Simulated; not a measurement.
The coordinates of a crystal:

```
Al Fe
1.0
     2.84551    0.00000    0.00000
     0.00000    2.84551    0.00000
     0.00000    0.00000    2.84551
Al Fe
1 1
Cartesian
  0.0000 0.0000 0.0000
  1.4228 1.4228 1.4228
```

What does this file describe?

Answer. The structure is one of AlFe. The symmetry is that of Pm-3m (No. 221), on a primitive cubic lattice. Among the common structure types it is caesium chloride (CsCl, B2) type. Content of the cell: 1 Al, 1 Fe (Z = 1). Each Al has eight Fe in a cubic arrangement at 2.46 Å. Each Fe has eight Al in a cubic arrangement at 2.46 Å. Some metal-metal contacts may not be counted. The bonds build a three-dimensional framework.

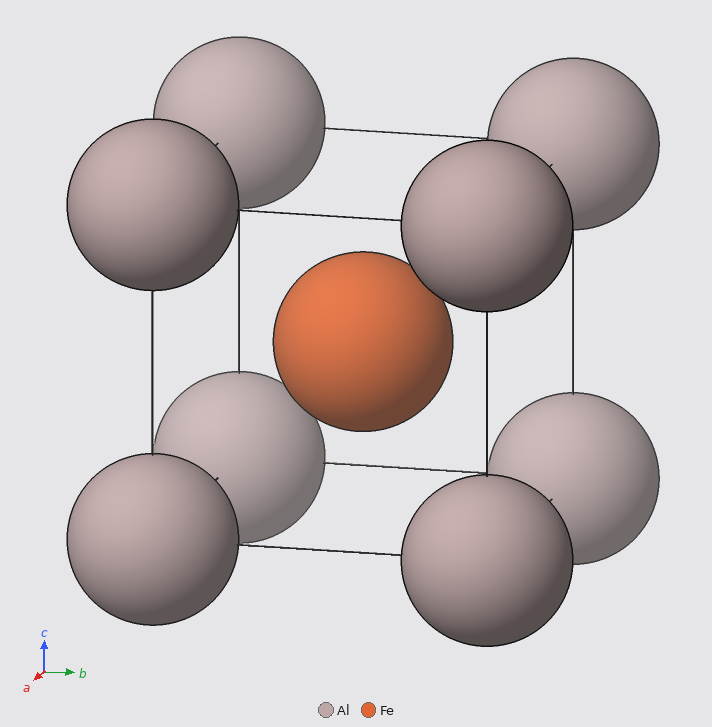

View slightly off an axis, drawn as a spheres-only model. The conventional unit cell is outlined; an atom on or near a face, edge or corner is repeated at each equivalent position.

The structure comes from a structure listed in the Materials Project. Earlier steps of the study may have refined or changed the cell and positions. It was run through an electronic-structure code as a DFT input.

At this level of theory the cell isn't at rest (compressed, at 6 GPa), so its distances can differ from those at equilibrium, the more so the softer the solid.

Timing: the PBE single point behind this (2 atoms in its input) took 1.4 s on one thread of Intel Xeon 6975P-C (Granite Rapids). The command was `dft run input.yaml --threads 1 --pin off --max-ram 2048MiB --backend cpu --events-out ev --progress --plain --runs-dir out`. The host was shared with other jobs. The program was a development build.
